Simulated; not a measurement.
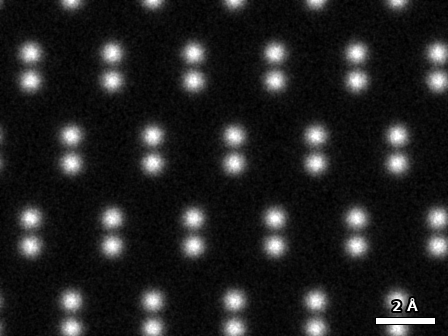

HAADF-like image of In. The image is simulated as a sum over atoms of Z^1.7, blurred by a 0.50 Å probe (no channelling). The probe carries 15 % of its weight in a tail 2.5 times as wide. The display is stretched by a gamma of 0.8; percentages refer to the linear signal. Shot noise was added.

**Measure the repeat of the pattern.**

The pattern repeats on a centred rectangular net of 2.8 × 5.7 Å.

**Which plane group does this projection have?**

c2mm: perpendicular mirror lines on a centred net, with further twofold points between them.

**How many columns does the smallest repeating cell hold, and how many levels of brightness?**

2 columns in the primitive cell of 8.1 Å², all of one brightness.

The crystal is In (P6_3/mmc, No. 194) seen along [101]. Structure: the end point of a relaxation with the program, DFT PBEsol, scalar-relativistic, plane waves, PAW.

Timing: the PBEsol cell relaxation behind this (2 atoms in its input) took 14 s of wall time on one thread (processor not recorded). The program was a development build.
